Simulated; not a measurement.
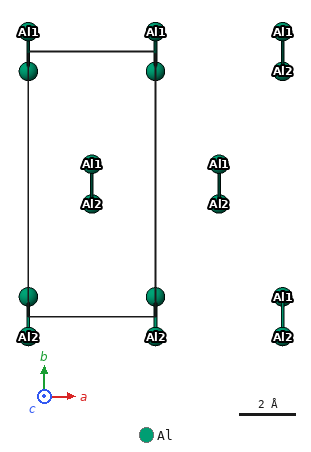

Starting structure of a crystal of Al (set up in Cmcm) (coarse preliminary run). Style: ball-and-stick. Shown: the conventional cell (2 times the calculation's cell), repeated 2 × 1 × 1 with one cell outlined, along the c axis. Lengths and directions refer to the drawn axes.

Case: 4 of 4 Li taken out, relaxed.

Method: DFT r2SCAN, scalar-relativistic, plane waves, PAW.

Input
```yaml
crystal:
  lattice:
    - [2.310648076, -4.8196168305, 0.0]
    - [2.310648076, 4.8196168305, 0.0]
    - [0.0, 0.0, 4.4598922809]
  atoms:
    - { symbol: Al, position: [0.9251243649, 0.0748756351, 0.25] }
    - { symbol: Al, position: [0.0748756351, 0.9251243649, 0.75] }
basis:
  ecutwfc: 500
kpoints:
  mp_grid: { grid: [4, 4, 4] }
hamiltonian:
  xc: r2scan
scf:
  occupations: { method: gaussian, width: 0.1 }
output:
  forces: true
  stress: true
  eigenvalues: true
relax:
  adjacent_minimum: "off"
  f_tol: 0.0325
  max_steps: 70
  cell: { stress_tol: 0.24 }
```

Run as
```bash
dft run input.yaml --threads 2 --pin off --max-ram 5120MiB --backend cpu --events-out ev --progress --plain --runs-dir out
```

### Where does the relaxation end?

The largest moves relative to the cell, 0.56 Å, are those of Al1 and Al2. Al1 goes along +b. The drawn cell changes as follows: a 4.621 → 3.523 Å (−23.8 %), b 9.639 → 6.159 Å (−36.1 %), c 4.460 → 3.617 Å (−18.9 %); the volume changes by −60.5 %. Among the contacts that change: Al1–Al2 4.659 → 2.728 Å, Al1–Al2 (another image) 2.656 → 2.731 Å. New near contacts form: Al1–Al2 (4.66 → 2.73 Å). Bond angles that change, for instance: Al2–Al1–Al2 114.2° → 82.9°. The space group, which depends on the tolerance, stays Cmcm (No. 63). Over 11 accepted moves (12 points after the start) the energy falls by 1429 meV per atom. The largest force component goes from 0.2 to 0.0046 eV/Å. Pressure: −3.06 GPa at the start and 0.04 GPa at the end. The SCF was repeated once at an unchanged geometry on a basis and grid sized afresh for the cell, which shifted the energy by 0.4 meV per atom at most.

History of the run:

| step | E − E(0), meV/atom | largest force component, eV/Å | pressure, GPa | volume, Å³/atom | note |
| --- | --- | --- | --- | --- | --- |
| 0 | 0.00 | 0.2038 | -3.06 | 49.667 |  |
| 1 | -188.69 | 0.4576 | -4.12 | 43.053 |  |
| 2 | -402.73 | 0.3880 | -5.62 | 37.535 |  |
| 3 | -628.01 | 0.4389 | -6.77 | 33.091 |  |
| 4 | -855.62 | 0.6037 | -7.22 | 29.345 |  |
| 5 | -1075.40 | 0.7306 | -7.11 | 26.232 |  |
| 6 | -1297.91 | 0.5905 | -5.88 | 23.136 |  |
| 7 | -1421.00 | 0.2168 | -1.25 | 20.199 |  |
| 8 | -1423.73 | 0.0736 | -1.15 | 19.743 |  |
| 9 | -1426.09 | 0.0367 | 0.90 | 19.176 |  |
| 10 | -1428.67 | 0.0123 | 0.72 | 19.422 |  |
| 11 | -1429.49 | 0.0046 | 0.04 | 19.617 |  |
| 12 | -1429.05 | 0.0046 | 0.04 | 19.617 | same geometry, new basis |

The end point in the same view:

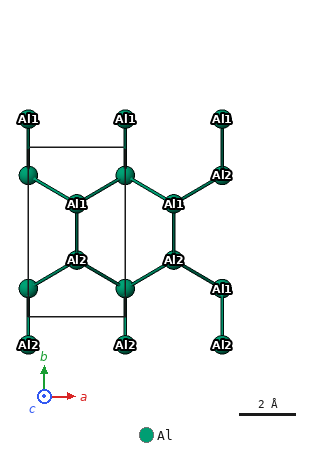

Run time: the r2SCAN cell relaxation behind this (2 atoms in its input) took 22 s of wall time on 2 threads of Arm Neoverse V2, with a peak memory of 0.55 GiB. The host was shared, and the program was a development build.
